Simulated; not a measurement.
```
Te Mo
1.0
     5.32665    3.05754    0.00000
    -1.79611    3.09315    0.00000
     0.00000    0.00000   38.99027
Te Mo
16 8
Cartesian
  -0.0103 2.0562 12.7974
  3.5511 2.0384 12.7974
  -0.0103 2.0562 37.1117
  3.5511 2.0384 37.1117
  1.7755 1.0192 5.4618
  3.5408 4.0945 5.4618
  1.7755 1.0192 29.7741
  3.5408 4.0945 29.7741
  1.7755 1.0192 1.8786
  3.5408 4.0945 1.8786
  1.7755 1.0192 26.1929
  3.5408 4.0945 26.1929
  -0.0103 2.0562 9.2161
  3.5511 2.0384 9.2161
  -0.0103 2.0562 33.5285
  3.5511 2.0384 33.5285
  1.7755 1.0192 11.0085
  3.5408 4.0945 11.0085
  1.7755 1.0192 35.3197
  3.5408 4.0945 35.3197
  -0.0103 2.0562 3.6705
  3.5511 2.0384 3.6705
  -0.0103 2.0562 27.9818
  3.5511 2.0384 27.9818
```

Space group P-1; a cell that goes back to a database of computed crystals (as listed there, or changed since), not necessarily the ambient phase.

Level of theory: Kohn-Sham DFT of a periodic cell, PBE, built-in PAW.

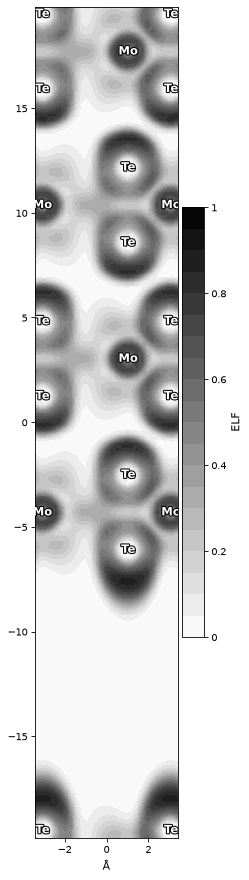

Te2Mo. ELF on the (010) plane of the standardised cell.

Core electrons are frozen (PAW), and the valence fields are smoothed inside the atomic spheres.

**Describe what can be read from this map.**

Atoms in the plane: Te and Mo.
Te–Mo (2.72 Å): the ELF is about 0.55 at the midpoint.
The features right at Mo lie inside the PAW spheres, where the map follows smoothed inner orbitals and isn't to be read closely.

**Does the calculation make it a metal, or give it a gap?**

It is gapped, with a Kohn–Sham gap of 1.1 eV at the computed k-points, an upper bound to the gap of this method.

Timing: the PBE single point behind this (12 atoms in its input) needed 30 s (wall time) on 4 threads of Arm Neoverse V1, with a peak memory of 1.8 GiB. Launch command: `dft run input.yaml --threads 4 --pin off --max-ram 11264MiB --backend cpu --events-out ev --progress --plain --runs-dir out`. The host was shared, so the time is rough. The program was a development build.
